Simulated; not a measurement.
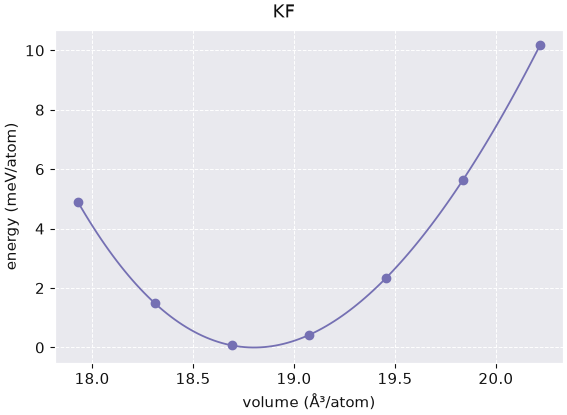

Plotted: energy against volume for KF, space group Fm-3m (No. 225).

The given structure:
```
CELL_PARAMETERS angstrom
0.00000 2.67185 2.67185
2.67185 0.00000 2.67185
2.67185 2.67185 0.00000
ATOMIC_POSITIONS crystal
K 0.00000 0.00000 0.00000
F 0.50000 0.50000 0.50000
```

Computed with an electronic-structure code: plane-wave DFT, no spin polarisation; energies at scaled volumes of the given cell, shape and fractions fixed, counted from the fit's minimum, third-order Birch-Murnaghan fit. Level: r2SCAN.

k mesh 9×9×9; occupations Fermi–Dirac; smearing width 0.05 eV; potentials built-in PAW; wave cutoff 500 eV; density cutoff 2000 eV.

This calculation gives: equilibrium volume 18.80 Å³/atom and bulk modulus 35.3 GPa.

Now the level changes from r2SCAN to PBEsol. The second calculation uses wave cutoff 420.0 eV. What happens?

The equilibrium volume falls from 18.80 to 18.68 Å³/atom (−0.6 %) and the bulk modulus falls from 35.3 to 33.2 GPa (−5.9 %).

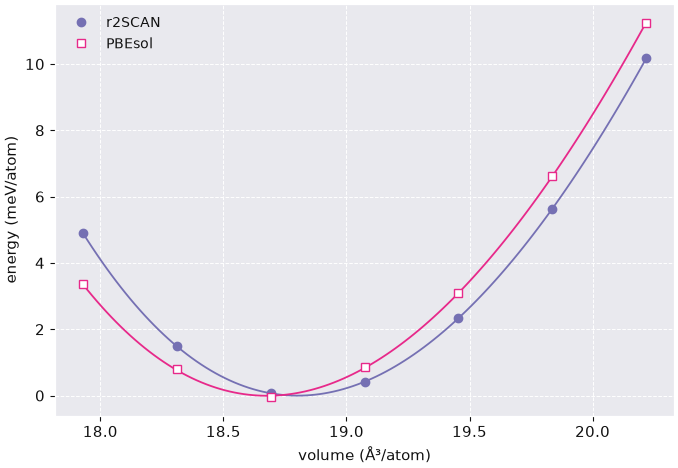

The two results together.

V0 and the bulk modulus come from third-order Birch–Murnaghan fits.

Wall time of the runs with 2 atoms in the input: PBEsol single point (7 runs), 1.2 to 1.5 s each; r2SCAN single point (7 runs), 2.5 to 3.2 s each; PBEsol equation of state, 9.7 s; r2SCAN equation of state, 19 s. They ran on 2 threads of Arm Neoverse N1. The times give a sense of scale, and aren't a controlled comparison. The hosts were shared with other jobs. The program was a development build.
